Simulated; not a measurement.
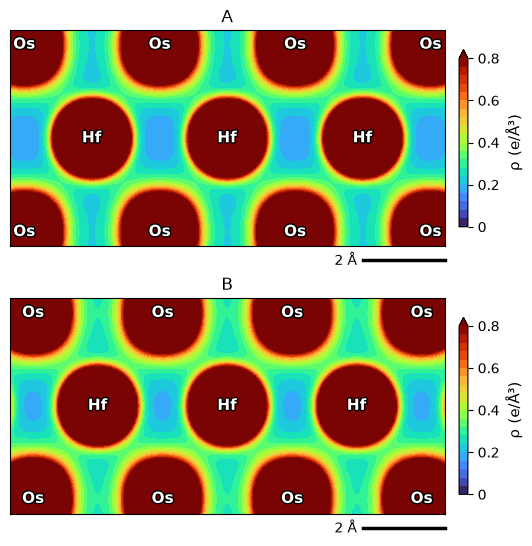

HfOs. The valence charge density (pseudo) of two cells that differ in size and shape, on the (101) plane of each (indices in the axes of the calculation cell), at one length scale and on one colour scale; one has 16.7 and the other 17.8 Å³ an atom.

Space group P4/mmm; computed without spin polarisation.

The calculation used DFT PBEsol, scalar-relativistic, plane waves, PAW.

Core electrons are frozen (PAW), and the valence fields are smoothed inside the atomic spheres.

The larger cell:

```
Hf Os
1.0
     3.33617    0.00000    0.00000
     0.00000    3.33617    0.00000
     0.00000    0.00000    3.19041
Hf Os
1 1
Direct
  0.00000 0.00000 0.00000
  0.50000 0.50000 0.50000
```

The smaller cell: a = 3.190 Å, b = 3.190 Å, c = 3.288 Å, α = 90.00°, β = 90.00°, γ = 90.00°.

Which panel shows the smaller cell, and what does the compression change?

Answer. Panel B is the smaller cell, by 6 % in volume. From the larger cell to the smaller, the shortest Hf–Os contact goes from 2.85 to 2.79 Å, and the density at its midpoint from 0.33 to 0.36 e/Å³; the pressure goes from −12 to 0.4 GPa.

Of two timed runs behind this (PBEsol single point; inputs of 2 atoms), the shorter needed 18 s of wall time and the longer 20 s, on one thread of Arm Neoverse V1. Launch command: `dft run input.yaml --threads 1 --pin off --max-ram 2560MiB --backend cpu --events-out ev --progress --plain --runs-dir out`. The hosts were shared with other jobs. The program was a development build.
